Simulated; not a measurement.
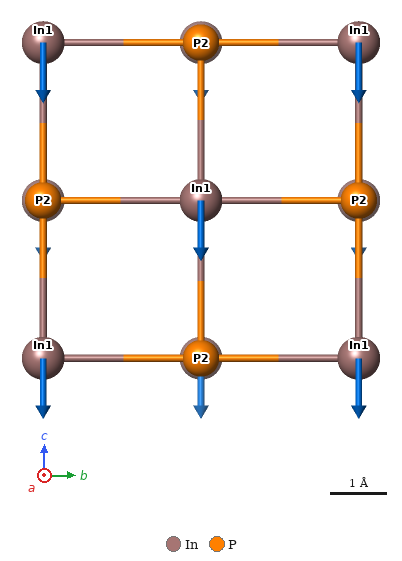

Crystalline InP (Fm-3m): the whole In sublattice is shifted rigidly, towards the nearest copy of atom 2 (P) at 2.855 Å, all else fixed. The picture shows the reference cell. The blue arrows give the direction of positive displacement. Style: ball-and-stick. Shown: the conventional cell (4 times the calculation's cell), along the a axis. Lengths and directions refer to the drawn axes.

All numbers below come from an electronic-structure code, DFT PBE, scalar-relativistic, plane waves, PAW. Settings: plane-wave cutoff 420 eV; k-point mesh 14 × 14 × 14; occupations gaussian; smearing width 0.15 eV; no spin polarisation. Energies (free energies at the smearing named) are counted from the cell as listed in its source, which wasn't relaxed.

```
In P
1.0
     0.00000    2.85500    2.85500
     2.85500    0.00000    2.85500
     2.85500    2.85500    0.00000
In P
1 1
Direct
  0.00000 0.00000 0.00000
  0.50000 0.50000 0.50000
```

> What energies does the calculation give (the displacement: −0.1000, −0.0750, −0.0500, −0.0250, 0.0000, 0.0250, 0.0500, 0.0750, 0.0875, 0.1000 Å)?

```
displacement (Å)  energy change (meV/cell)
         −0.1000                      4.42
         −0.0750                      2.41
         −0.0500                      1.05
         −0.0250                      0.26
          0.0000                      0.00
          0.0250                      0.26
          0.0500                      1.05
          0.0750                      2.41
          0.0875                      3.33
          0.1000                      4.42
```

Points that are alike by symmetry were computed once.

Of the computed points the lowest is at the displacement 0.00 Å, 0.00 meV/cell. The end points stand at 4.42 meV/cell (−0.10 Å) and 4.42 meV/cell (0.10 Å). A fit over the points gives a curvature at zero of about 0.84 eV/Å² per cell. The well is symmetric. At the highest point the shortest interatomic distance is 2.75 Å, against 2.85 Å in the reference. The distortion takes the space group from Fm-3m to I4mm.

As a plot (hollow markers are points alike by symmetry):

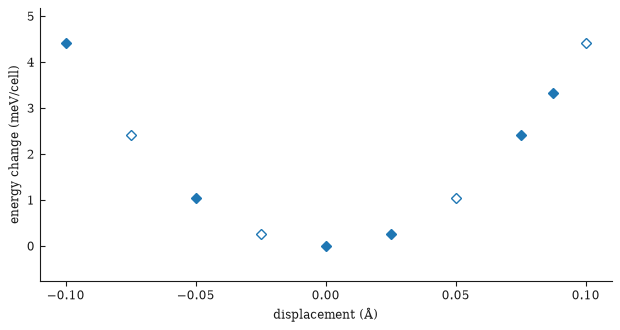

Cost: 6 of the runs behind this (PBE single point; inputs of 2 atoms) took 2.2 to 11 s of wall time each (median 8.1 s), on one thread (processor not recorded). The program was a development build.
